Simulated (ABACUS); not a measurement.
## A series of single points on I

System: I (Fmmm, 1 atom in the cell).
Method: Kohn-Sham DFT of a periodic cell, AM05, unnamed-code NC PBE, no spin polarisation (ABACUS 3.10.1).

The 7 runs differ only in the geometry, by an even scaling of the cell at fixed fractional positions. The structure derives from a Materials Project entry.

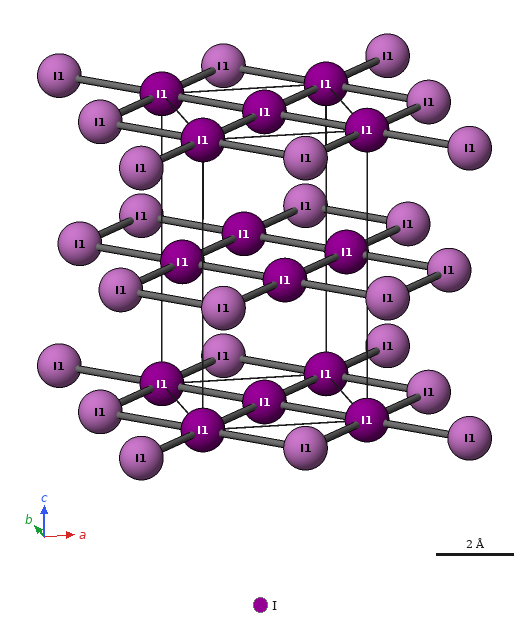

Figure 1. The structure of run 4 (ball-and-stick view of the cell 4 times as large as that of the calculation, set on its symmetry axes, seen at an oblique angle; neighbours outside the cell are drawn fainter; atoms are numbered from 1 in the order of the input).

### The input of run 4
```
INPUT_PARAMETERS
suffix              I
calculation         scf
basis_type          pw
pseudo_dir          ./
symmetry            1
dft_functional      GGA_X_AM05+GGA_C_AM05
ecutwfc             71
pseudo_rcut         10
nspin               1
nbands              8
ks_solver           dav
smearing_method     fd
smearing_sigma      0.00367493
scf_thr             1e-08
scf_nmax            100
mixing_type         broyden
mixing_beta         0.7
cal_force           1
cal_stress          1
kpar                4
```

### File STRU of run 4
```
ATOMIC_SPECIES
I 126.9045 I.upf

LATTICE_CONSTANT
1.8897261246

LATTICE_VECTORS
0.0000000000 2.3656004428 3.9098401324
2.1922454667 0.0000000000 3.9098401324
2.1922454667 2.3656004428 0.0000000000

ATOMIC_POSITIONS
Direct

I
0.0
1
0.0000000000 0.0000000000 0.0000000000 1 1 1
```

### File KPT of run 4
```
K_POINTS
0
Gamma
7 7 7 0 0 0
```

Command:
```bash
OMP_NUM_THREADS=1 mpirun -np 4 abacus > log
```

Lattice vectors (Å) and fractional positions of run 4:
```
   0.000000    2.365600    3.909840
   2.192245    0.000000    3.909840
   2.192245    2.365600    0.000000
I   0.000000  0.000000  0.000000
```

Run 5 differs from it as follows:
```diff
-0.0000000000 2.3656004428 3.9098401324
-2.1922454667 0.0000000000 3.9098401324
-2.1922454667 2.3656004428 0.0000000000
+0.0000000000 2.3812671275 3.9357338680
+2.2067640717 0.0000000000 3.9357338680
+2.2067640717 2.3812671275 0.0000000000
```

### Results, with one run withheld

| run | volume per atom (Å³) | free energy per atom, from the lowest run given (meV) | pressure (GPa) |
| --- | --- | --- | --- |
| 1 | 38.120 | 5.74 | 1.17 |
| 2 | 38.931 | 1.37 | 0.54 |
| 3 | 39.742 | 0.00 | −0.02 |
| 4 | 40.553 | 1.27 | −0.50 |
| 5 | 41.364 | ? | ? |
| 6 | 42.175 | 10.48 | −1.31 |
| 7 | 42.986 | 17.88 | −1.63 |

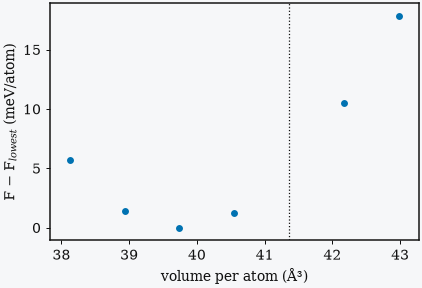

Figure 2. Free energy per atom of the runs given; the dotted line marks run 5.

Estimate the energy of run 5 from the others.

A cubic polynomial in V^(−2/3) (the Birch–Murnaghan form), fitted to the 6 runs given, misses them by under 0.01 meV per atom. With x = V^(−2/3) − 0.08499 Å⁻², it reads F = 0.74676 − 1685.8 x + 9.4527e+05 x² + 7.6815e+06 x³ (meV per atom). At run 5 it gives 4.86 meV per atom, and the run itself gives 4.87. The slope of the fit gives a pressure −dF/dV of −0.92 GPa there, and the run prints −0.93 GPa. The fit has its minimum at 39.739 Å³ per atom, where V d²F/dV² gives 25.5 GPa. Cell shape and fractional positions are held, so this is the stiffness under even scaling; the relaxed bulk modulus wasn't computed and can be far lower in a crystal of layers, chains or molecules like this one.

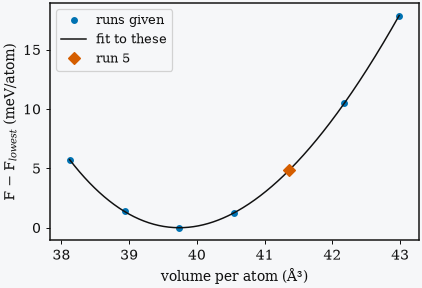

Figure 3. The fit and the withheld run.

### Some lines of the output (run 5)
```
[...]
                          Volume (Bohr^3) = 279.136
                             Volume (A^3) = 41.3637
 E_Fermi        0.2837523122         3.8606482660
 E_Fermi        0.2698053488         3.6708900941
 E_Fermi        0.2665675473         3.6268375456
 E_Fermi        0.2667312511         3.6290648497
 E_Fermi        0.2666246564         3.6276145548
 E_KS(sigma->0) -25.7552593496       -350.4182806229
 E_Fermi        0.2666316145         3.6277092243
 final etot is -350.42143152 eV
 EFERMI = 3.6277092243 eV
 TOTAL-PRESSURE: -9.310099 KBAR
 !FINAL_ETOT_IS -350.4214315225719361 eV
```

Notes: The cell holds an odd number of electrons but the run has no spin polarisation, so it comes out as a metal.

Cost: 7 timed runs behind this (AM05 equation of state) took 6.9 to 7.8 s of wall time each (median 7.2 s), on 4 MPI ranks of Intel Xeon Platinum 8375C (Ice Lake). The hosts were shared, so the times are rough.
